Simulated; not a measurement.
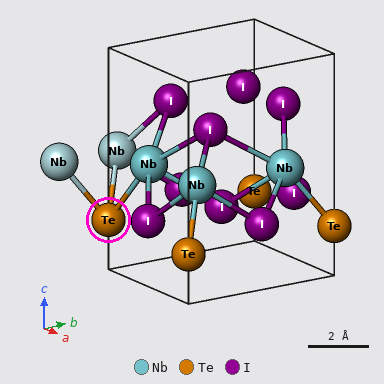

An orthographic ball-and-stick view of the structure, slightly off an axis. Thin lines show the conventional unit cell, with boundary atoms drawn in all their periodic places. The neighbours of the ringed atom that lie outside the box are added in fainter colours.

Cell dimensions are a = 7.72 Å, b = 7.72 Å, c = 7.57 Å, α = 90.00°, β = 90.00°, γ = 120.00°.

Treated as bonds: I–Nb up to 3.69 Å, Nb–Te up to 3.44 Å (cut-off distances).

**Determine the stoichiometry.**

Nb$_{3}$TeI$_{7}$. The cell holds 3 Nb, 1 Te, 7 I, counting shared atoms by their share.

**Look at the ringed atom: what is it and what does it bond to?**

It is the only tellurium atom in the cell, bonded to three Nb in a trigonal pyramidal arrangement at about 2.7 Å.

**Give the space group.**

P3m1 (No. 156), with Nb on 3d, Te on 1a, I on 3d, I on 3d and I on 1c.

**Describe the bonded network.**

The bonds build Nb3TeI7 layers parallel to (001).

It goes back to a structure listed in the Materials Project. It is drawn as it came out of a relaxation with DFT PBE, scalar-relativistic, plane waves, PAW.

The PBE cell relaxation behind this (11 atoms in its input) took 5.2 min of wall time on 4 threads of Arm Neoverse V2, with a peak memory of 1.7 GiB. The command was `dft run input.yaml --threads 4 --pin off --max-ram 8192MiB --backend cpu --events-out ev --progress --plain --runs-dir out`. The host was shared, so the time is rough. The program was a development build.
